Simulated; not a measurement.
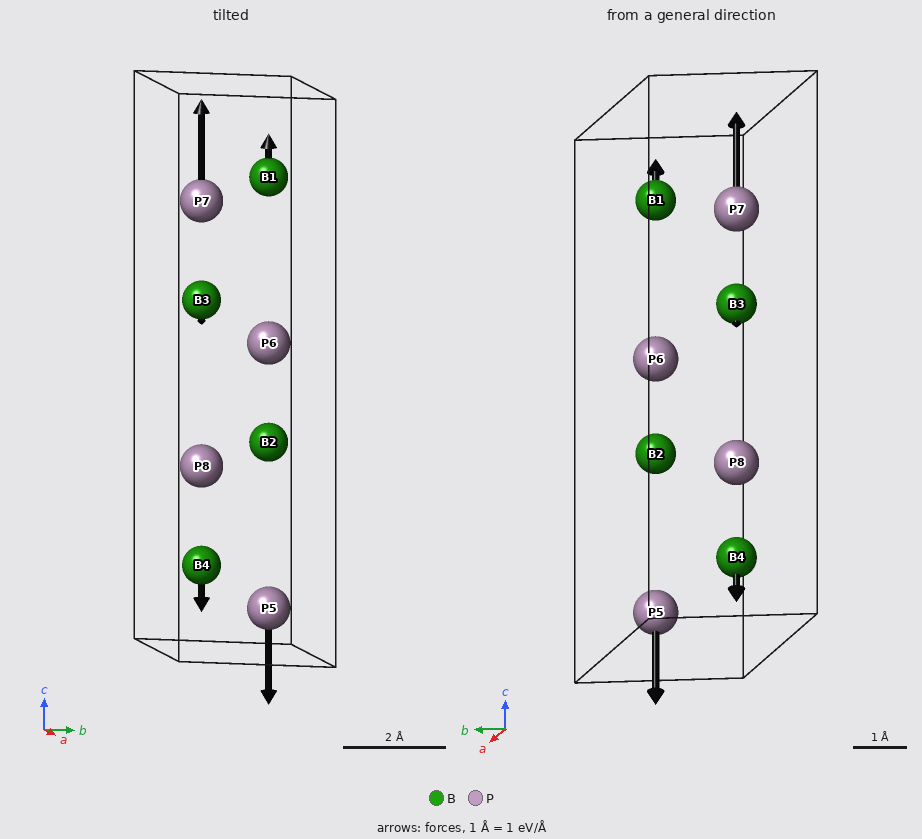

We look at a spheres-only model of the crystal slightly off an axis and from a general direction. Lines trace the edges of the simulation cell. The arrows are the computed forces on the atoms.

System: BP. Computational set-up: unnamed code, DFT PBE, scalar-relativistic, plane waves, PAW, plane-wave cutoff 420 eV, k-point mesh 10×10×3, Gaussian smearing of 0.05 eV, no spin polarisation.

Question: Do the forces show a relaxed structure?

Answer: No. The atoms still feel forces of up to about 1.6 eV/Å, far above a usual threshold of 0.01 to 0.03 eV/Å.

Its origin is a structure listed in the Materials Project. The crystal was then opened or pressed together across a cut. The program was used for an electronic-structure calculation on it.

The PBE single point behind this (8 atoms in its input) took 6.1 s of wall time on 2 threads of Arm Neoverse V1, with a peak memory of 0.36 GiB. The host was shared with other jobs. The program was a development build.
